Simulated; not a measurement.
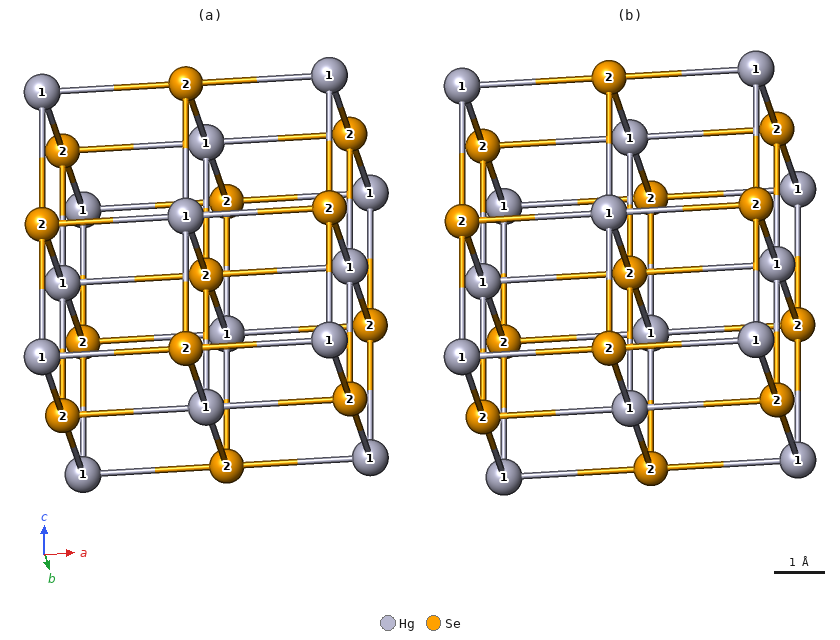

Left: a symmetric starting cell of HgSe. Right: the same structure after one change, at the same scale. The picture is a ball-and-stick view of the conventional cell (4 times the calculation's cell), seen from a free direction. Lengths and directions refer to the drawn axes.

All numbers below come from DFT PBEsol, scalar-relativistic, plane waves, PAW. Set-up: plane-wave cutoff 420 eV; k-point mesh 12 × 12 × 12; occupations gaussian; smearing width 0.1 eV; no spin polarisation.

**What was changed?**

All lengths are scaled by +2.3 % (volume +7.0 %), the atoms keeping their fractional coordinates. No relaxation follows. The starting cell wasn't computed here and needn't be at equilibrium, so the pressure needn't be due to the change alone.

**And its effect?**

Among the bonded contacts that change: Hg–Se 2.905 → 2.971 Å. The space group stays Fm-3m (No. 225). The pressure is −7.0 GPa (not all of it need come from the change, since the unchanged cell can be under pressure at this level too). All forces vanish by symmetry.

The PBEsol single point behind this (2 atoms in its input) took 10 s of wall time on one thread (processor not recorded). The command was `dft run input.yaml --threads 1 --pin off --max-ram 1331MiB --backend cpu --events-out ev --progress --plain --runs-dir out`. The program was a development build.
